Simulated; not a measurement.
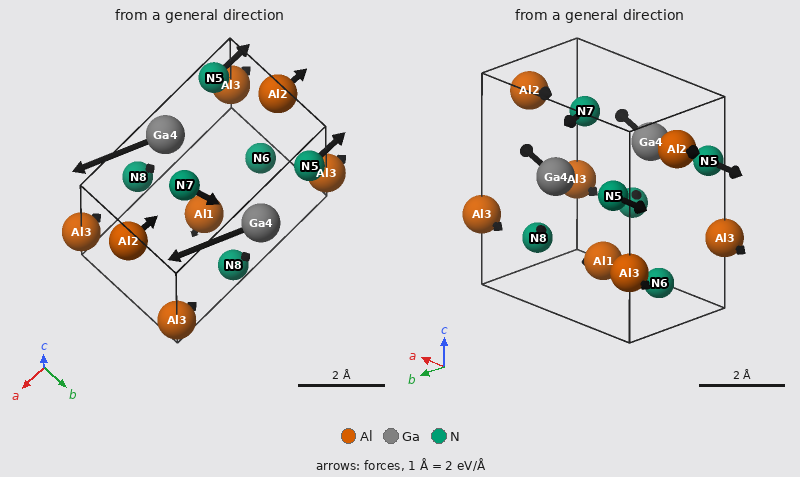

A spheres-only rendering, viewed from two general directions. The frame is the simulation cell; atoms at its boundary are shown with their periodic copies. The arrows are the computed forces on the atoms.

System: Al₃GaN₄. Level of theory and settings: unnamed code, DFT r2SCAN, scalar-relativistic, plane waves, PAW, cutoff 500 eV, the zone sampled with 6×8×4 points, Gaussian smearing of 0.05 eV, no spin polarisation.

> Is the structure at rest?

No. The atoms still feel forces of up to about 3.9 eV/Å, far above a usual threshold of 0.01 to 0.03 eV/Å.

> Find the atom with the largest force.

Ga4, about 3.9 eV/Å.

Provenance: a structure listed in the Materials Project. The cell was then strained or its atoms displaced on purpose. It went into a calculation with the program.

Run time: the r2SCAN single point behind this (8 atoms in its input) took 8.9 s (wall time) on 2 threads of AMD EPYC 9R45 (Zen 5), with a peak memory of 0.67 GiB. The host was shared with other jobs. The program was a development build.
